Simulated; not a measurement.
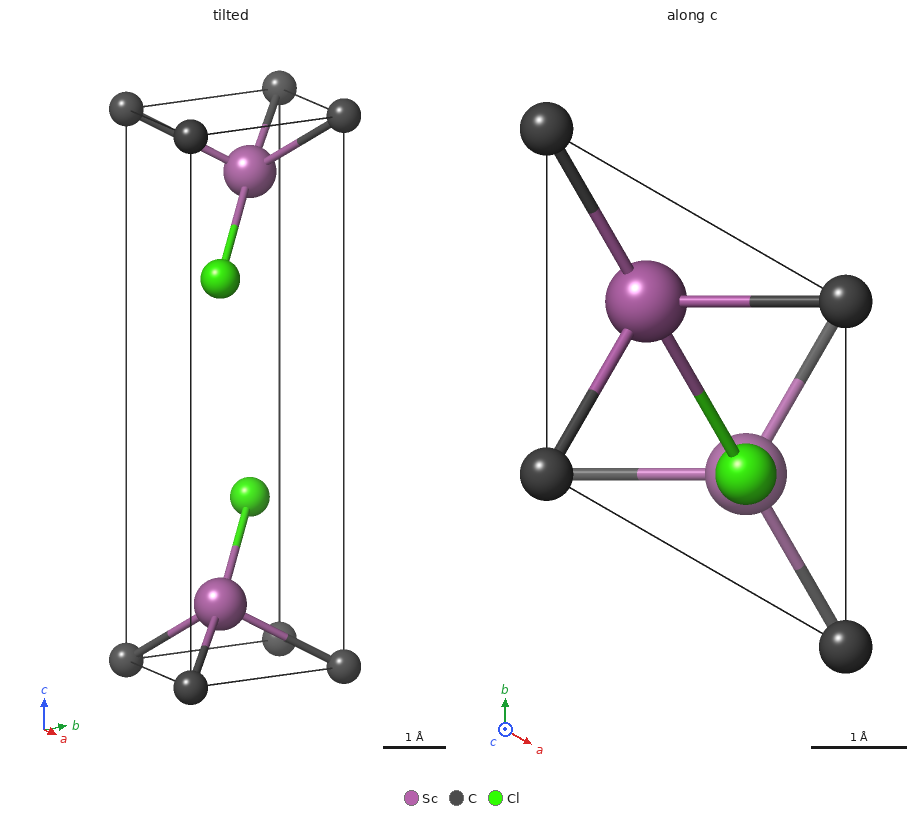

A ball-and-stick picture of a crystal structure, seen slightly off an axis and along the c axis. The parallelepiped is the conventional unit cell.

Sc2CCl2, space group P-3m1 (No. 164), a = 3.64 Å, b = 3.64 Å, c = 9.04 Å, α = 90.00°, β = 90.00°, γ = 120.00°.

Level of theory: DFT PBEsol, scalar-relativistic, plane waves, PAW. Settings were cutoff 420 eV, k-points on a 12×12×4 grid, Gaussian smearing of 0.05 eV, no spin polarisation.

Question: Is it conducting or gapped at this level?

Answer: A semiconductor at this level, with a gap of 1.12 eV on the k-mesh (the true edges may lie between mesh points, so the gap can be somewhat smaller).

Question: Under what pressure is the structure?

Answer: The computed pressure is -2.9 GPa (stretched: it would shrink). The stress isn't hydrostatic: its largest component is 8.0 GPa in size.

It goes back to a structure listed in the Materials Project. The cell was then strained or its atoms displaced on purpose. It was run through an electronic-structure code as a DFT input.

At this level of theory the cell isn't at rest (forces up to 0.9 eV/Å), so its distances can differ from those at equilibrium, the more so the softer the solid.

The PBEsol single point behind this (5 atoms in its input) took 12 s on one thread (processor not recorded). Command: `dft run input.yaml --threads 1 --pin off --max-ram 1228MiB --backend cpu --events-out ev --progress --plain --runs-dir out`. The program was a development build.
